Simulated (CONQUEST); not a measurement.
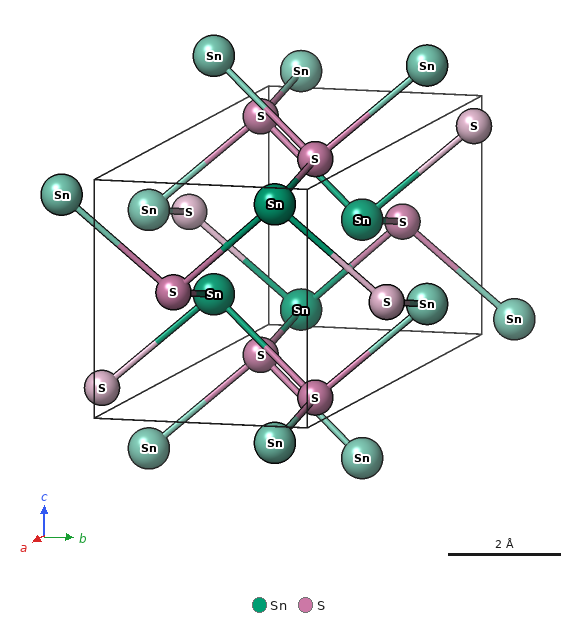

**Figure 1.** The structure (ball-and-stick view of the cell of the calculation, set on other vectors, seen slightly off an axis; neighbours outside the cell are drawn fainter). Near neighbours in the crystal (not all of them lie inside the picture): Sn has 3 S at 2.63 to 2.67 Å; S has 3 Sn at 2.63 to 2.67 Å.

## Single-point calculation, with input and output: SnS

- system: SnS (Pnma, 8 atoms in the cell)
- method: Kohn-Sham DFT of a periodic cell, PBE, PseudoDojo NC PBE, no spin polarisation (CONQUEST 1.3)

The structure derives from an entry of the Crystallography Open Database.

Log:
```
Simulation cell dimensions:     7.5343 a0 x     8.1901 a0 x    21.1649 a0

      Atomic coordinates (a0)
         Atom         X         Y         Z  Species
            1    5.6508    7.2089   18.6378        1
            2    1.8836    3.1139   13.1096        1
            3    5.6508    5.0762    8.0554        1
            4    1.8836    0.9812    2.5271        1
            5    5.6508    4.2646    3.1578        2
            6    1.8836    0.1695    7.4247        2
            7    5.6508    8.0205   13.7403        2
            8    1.8836    3.9255   18.0071        2

         Monkhorst-Pack mesh:   7 x   6 x   3 gamma-centred
        This calculation includes non-local pseudopotentials,
         with a maximum core radius of      7.58370955

    Job title: SnS
    Job to be run: static calculation

    Ground state search:
      Support functions represented with PAO basis
      1:1 PAO to SF mapping
      Non-spin-polarised electrons
      Solving for the K matrix using diagonalisation
      Using Fermi-Dirac smearing

    Integration grid size:     40 x   48 x  108

    Integration grid spacing:  0.188 a0 x 0.171 a0 x 0.196 a0

    Number of species:  2
    --------------------------------------------------------
    |   #  mass (au)  Charge (e)  SF Rad (a0)  NSF  Label  |
    --------------------------------------------------------
    |   1    118.710      14.000        7.839   18  Sn     |
    |   2     32.070       6.000        6.467   13  S      |
    --------------------------------------------------------
          SCF tolerance:                 0.00000100
          SCF iterations:               100

    The functional used will be GGA PBE96

           radial cut-off to be used is taken to be max PAO cut-off radius for this species:    7.583710

           greatest ang. mom. for making density from PAOs:  2

           radial cut-off to be used is taken to be max PAO cut-off radius for this species:    6.083497

           greatest ang. mom. for making density from PAOs:  2
    Minimum blocs/proc is     3240. Maximum blocs/proc is     3240
    set_atom_dens: In set_atomic_density, electrons :      80.000000000000
 matrix_size & matrix_size_padH =          124         124

    Screened ion int: energy:    -269.356178428979 Ha

    new_SC_potl: Starting.  Tolerance:  0.10000E-05

    PulayMixSC: Starting Pulay mixing, A_up =  0.500 A_dn =  0.500
    PulayMixSC: Spin non-polarised calculation.
          Harris-Foulkes Energy            :      -359.484397024027203 Ha
          (TS=0 as O(N) or entropic contribution is negligible)
          DFT Total Energy                 :      -359.351661690299125 Ha
          Total number of electrons        :        80.000000000003737
    PulayMixSC: Pulay iteration     1 residual:              0.16036E-02
          Harris-Foulkes Energy            :      -359.433986210519549 Ha
          GroundState Energy (E-(1/2)TS)   :      -359.433986398589070 Ha
          Free Energy (E-TS)               :      -359.433986586658534 Ha
          DFT Total Energy                 :      -359.417773599636519 Ha
          Total number of electrons        :        80.000055963367743
    PulayMixSC: Pulay iteration     2 residual:              0.71409E-03
          Harris-Foulkes Energy            :      -359.428471777117863 Ha
          GroundState Energy (E-(1/2)TS)   :      -359.428471786935859 Ha
          Free Energy (E-TS)               :      -359.428471796753797 Ha
          DFT Total Energy                 :      -359.427819742589520 Ha
          Total number of electrons        :        80.000082452947282
    PulayMixSC: Pulay iteration     3 residual:              0.22956E-03
          Harris-Foulkes Energy            :      -359.428389306987526 Ha
          GroundState Energy (E-(1/2)TS)   :      -359.428389348908297 Ha
          Free Energy (E-TS)               :      -359.428389390829125 Ha
          DFT Total Energy                 :      -359.427885514794241 Ha
          Total number of electrons        :        80.000110586242201
    PulayMixSC: Pulay iteration     4 residual:              0.10534E-03
          Harris-Foulkes Energy            :      -359.428243648540047 Ha
          GroundState Energy (E-(1/2)TS)   :      -359.428243659549935 Ha
          Free Energy (E-TS)               :      -359.428243670559766 Ha
          DFT Total Energy                 :      -359.428225923215223 Ha
          Total number of electrons        :        80.000116445864677
    PulayMixSC: Pulay iteration     5 residual:              0.23699E-04
          Harris-Foulkes Energy            :      -359.428237553372981 Ha
          GroundState Energy (E-(1/2)TS)   :      -359.428237593197366 Ha
          Free Energy (E-TS)               :      -359.428237633021809 Ha
          DFT Total Energy                 :      -359.428237177492292 Ha
          Total number of electrons        :        80.000119823829095
    PulayMixSC: Pulay iteration     6 residual:              0.38422E-05
          Harris-Foulkes Energy            :      -359.428237418925050 Ha
          GroundState Energy (E-(1/2)TS)   :      -359.428237458863862 Ha
          Free Energy (E-TS)               :      -359.428237498802673 Ha
          DFT Total Energy                 :      -359.428237389637275 Ha
          Total number of electrons        :        80.000118734605863
    PulayMixSC: Pulay iteration     7 residual:              0.12231E-05
          Harris-Foulkes Energy            :      -359.428237411335090 Ha
          GroundState Energy (E-(1/2)TS)   :      -359.428237451310451 Ha
          Free Energy (E-TS)               :      -359.428237491285813 Ha
          DFT Total Energy                 :      -359.428237410987379 Ha
          Total number of electrons        :        80.000118083211916
    PulayMixSC: Pulay iteration     8 residual:              0.39689E-06
    PulayMixSC: Reached SCF tolerance of  0.39689E-06 after      8 iterations
      | Number of electrons      =        80.000118
      |* band energy as 2Tr[K.H] =       -53.233965578039118 Ha
      |  screened ion-ion energy =      -269.356178428978922 Ha
      |  Ha correction           =         1.608701069177103 Ha
      |  XC correction           =       -38.446802073038903 Ha
      | GS Energy as E-(1/2)TS   =      -359.428237451310451 Ha
      | Free Energy as E-TS      =      -359.428237491285813 Ha
      |* Harris-Foulkes energy   =      -359.428237411335090 Ha
      |* DFT total energy        =      -359.428237410987379 Ha
      |  estimated accuracy      =        -0.000000000347711 Ha

    force: Forces on atoms (Ha/a0)
    force:  Atom   X              Y              Z
    force:     1  -0.0000000000   0.0036054390   0.0052220514
    force:     2  -0.0000000000   0.0036054390  -0.0052220514
    force:     3  -0.0000000000  -0.0036054390   0.0052220514
    force:     4  -0.0000000000  -0.0036054390  -0.0052220514
    force:     5   0.0000000000   0.0041042804  -0.0043708940
    force:     6  -0.0000000000   0.0041042804   0.0043708940
    force:     7   0.0000000000  -0.0041042804  -0.0043708940
    force:     8  -0.0000000000  -0.0041042804   0.0043708940

    force: Maximum force :        0.00522205(Ha/a0) on atom         3 in z direction
    force: Force Residual:        0.00617328 Ha/a0
    force: Total stress:         -3.55327589     0.00000000    -0.00000000 GPa
                             0.00000000    -2.88049178     0.00000000
                            -0.00000000     0.00000000    -3.60280206
    force: Average pressure:      3.34552324 GPa

    force: Finished force
    get_E_and_F: Change in energy during last step of electronic optimisation:  0.75900E-08

    BIBLIOGRAPHY: Please consider citing the following references in the conquest.bib file

    CONQUEST:         Bowler2002pt, Miyazaki2004, Nakata2020
    Basis:            Bowler2019
    DM:               Bowler:2006xr
    Pseudopotentials: Hamann2013, Bowler2019
    XC functional:    Perdew1996
```

File coords.dat:
```
    7.5343380589     0.0000000000     0.0000000000
    0.0000000000     8.1900730241     0.0000000000
    0.0000000000     0.0000000000    21.1649325958
8
  0.7500000000   0.8802000000   0.8806000000 1 T T T
  0.2500000000   0.3802000000   0.6194000000 1 T T T
  0.7500000000   0.6198000000   0.3806000000 1 T T T
  0.2500000000   0.1198000000   0.1194000000 1 T T T
  0.7500000000   0.5207000000   0.1492000000 2 T T T
  0.2500000000   0.0207000000   0.3508000000 2 T T T
  0.7500000000   0.9793000000   0.6492000000 2 T T T
  0.2500000000   0.4793000000   0.8508000000 2 T T T
```

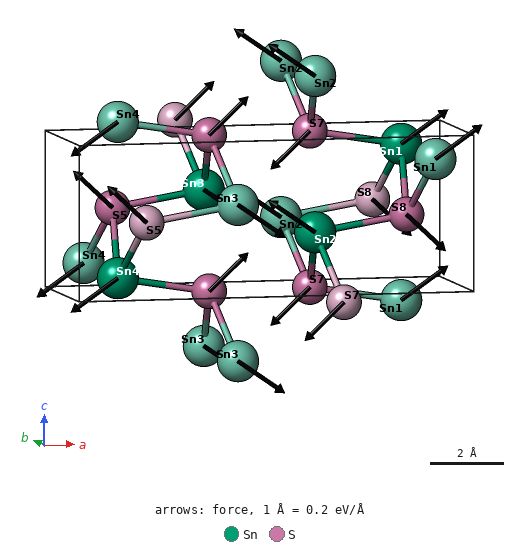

**Figure 2.** Forces on the atoms as black arrows (ball-and-stick view of the cell of the calculation, set on other vectors, seen slightly off an axis; neighbours outside the cell are drawn fainter; atoms are numbered from 1 in the order of the input). The largest act on all 4 Sn atoms (0.33 eV/Å); all 4 S atoms (0.31 eV/Å). The geometry is not a stationary point of this energy.

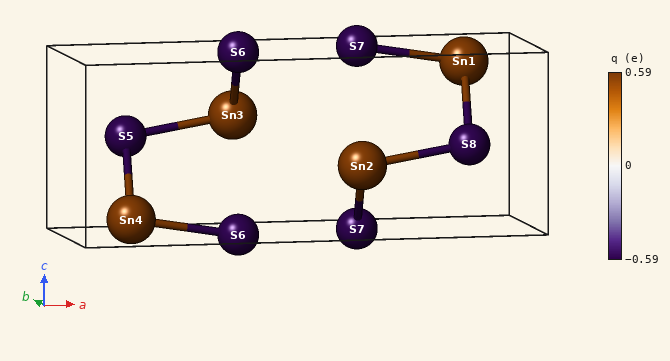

**Figure 3.** Mulliken charges, as the colour of each atom (ball-and-stick view of the cell of the calculation, set on other vectors, seen slightly off an axis; atoms are numbered from 1 in the order of the input). By element: Sn +0.57 and S −0.57 e.

The run was set up as follows.

The input:
```
IO.Title SnS
IO.Coordinates coords.dat
IO.FractionalAtomicCoords T
IO.Iprint 2
IO.Iprint_init 1
General.NumberOfSpecies 2
General.PseudopotentialType hamann
AtomMove.TypeOfRun static
AtomMove.FullStress T
Grid.GridCutoff 120
DM.SolutionMethod diagon
Diag.MPMesh T
Diag.GammaCentred T
Diag.MPMeshX 7
Diag.MPMeshY 6
Diag.MPMeshZ 3
Diag.kT 0.00183747
minE.SCTolerance 1e-6
SC.MaxIters 100
IO.AtomChargeOutput T
%block ChemicalSpeciesLabel
1 118.710 Sn
2 32.070 S
%endblock
```

Launch command:
```bash
Conquest
```

Key numbers:

| quantity | value |
| --- | --- |
| outcome | converged |
| space group (tolerance 0.01 Å) | Pnma (62) |
| electrons treated | 80 |
| free energy | −9780.5406 eV |
| Fermi energy | −4.210 eV |
| gap on the k-point mesh | 0.98 eV |
| pressure | 3.35 GPa |
| largest force (length of the vector) | 0.326 eV/Å |
| hardware | 1 thread of Intel Xeon (Granite Rapids), 16 GiB of memory available, shared host |
| wall time | 68 s |
| peak memory | 1.3 GiB |
